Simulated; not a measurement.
# Al$_{8}$Ga$_{7}$N$_{16}$ (cell charge −3, with a compensating background) (cell with a defect): what the fields show

```xyz
31
Lattice="6.3365 0.0000 -4.4631 -6.3365 0.0000 -4.4631 0.0000 6.3365 4.4631" Properties=species:S:1:pos:R:3 pbc="T T T"
Al   -1.5822    1.5471   -2.2115
Al   -1.5822    4.7894    2.2516
Al    1.5822    1.5471   -2.2115
Al    1.5471    1.5822   -6.7148
Al    1.5471    4.7544   -2.2516
Al    1.5822    4.7894    2.2516
Al   -1.5471    1.5822   -6.7148
Al   -1.5471    4.7544   -2.2516
Ga    0.0000    3.2338   -4.4409
Ga   -3.2338    0.0000   -4.4854
Ga    3.2338    0.0000   -4.4854
Ga    3.1683    3.1683    0.0000
Ga   -3.1683    3.1683    0.0000
Ga    0.0000    0.0000   -4.4631
Ga    0.0000    3.1028    0.0222
N    -1.7005    0.0000   -1.2668
N     4.7375    3.1764   -1.1601
N     1.7005    0.0000   -1.2668
N     1.5754    0.0000   -5.6211
N     1.5990    3.1601   -1.1602
N    -4.7375    3.1764   -1.1601
N    -1.5754    0.0000   -5.6211
N    -1.5990    3.1601   -1.1602
N    -3.1764    1.5990   -3.3029
N     3.1602    4.7375   -3.3029
N     0.0000    1.5754   -3.3052
N     0.0000    1.7005   -7.6595
N     0.0000    4.6360   -3.1964
N     0.0000    4.7612    1.1579
N     3.1764    1.5990   -3.3029
N    -3.1602    4.7375   -3.3029
```

The program warned that a starting moment wasn't kept; spin-polarised, but the moments vanished.

All numbers below come from DFT PBE, scalar-relativistic, plane waves, PAW.

The density is the valence pseudo-density of a PAW calculation; it isn't the true density close to the nuclei.

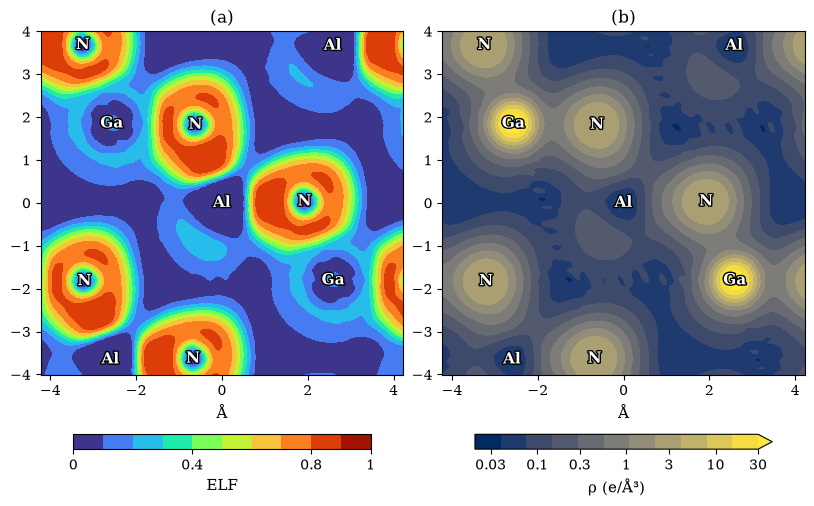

Figure 1. (a) electron localisation function; (b) valence charge density (pseudo) on the (100) plane of the calculation cell.

Q: Read the bonding off the picture.

A:
- The plane passes through Al, Ga and N nuclei.
- Al–N (1.93 Å): the density is about 0.66 e/Å³ at the midpoint; the ELF peaks at about 0.90 between the atoms, as expected for a shared but strongly polarised pair.
- Ga–N (1.95 Å): the density is about 0.77 e/Å³ at the midpoint; the ELF peaks at about 0.85 in the valence shell of N, 0.7 Å from its nucleus, and is about 0.50 at the midpoint.
- Between the atoms the lowest density in this plane is 0.02 e/Å³.

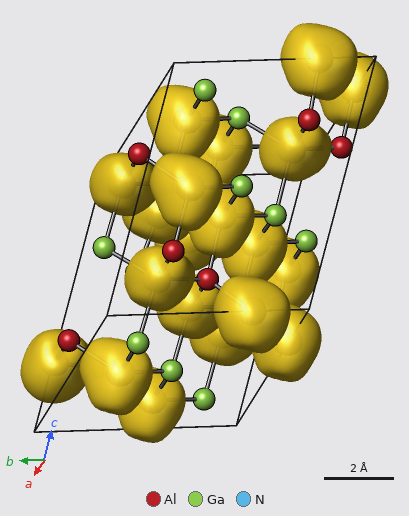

Figure 2. Isosurface of the ELF at 0.65 (yellow), seen at an oblique angle. Only the valence region is drawn (cores and ρ < 0.01 e/Å³ removed). Sticks mark near contacts.

Q: What do the ELF domains correspond to?

A: The ELF exceeds this value in 16 regions on N in which the atom's valence shell and bonds are merged, counted in one cell of 31 atoms. Any copies at cell faces, edges or corners count once. Profiles from the grid: Al–N (1.82 Å): the ELF peaks at about 0.90 in the valence shell of N, 0.8 Å from its nucleus, and is about 0.85 at the midpoint. Ga–N (1.87 Å): the ELF peaks at about 0.80 in the valence shell of N, 0.6 Å from its nucleus, and is about 0.50 at the midpoint.

Q: Does the calculation give a band gap?

A: It is gapped, with a Kohn–Sham gap of 3.1 eV on the k-point mesh (the band edges may lie off the mesh, which would make the gap smaller).

Time and hardware: the PBE relaxation behind this (31 atoms in its input) took 35 s of wall time on 4 threads of Intel Xeon Platinum 8581C (Emerald Rapids), with a peak memory of 1.3 GiB. Command: `dft run input.yaml --threads 4 --pin off --max-ram 6144MiB --backend cpu --events-out ev --progress --plain --runs-dir out`. The host was shared, and the program was a development build.
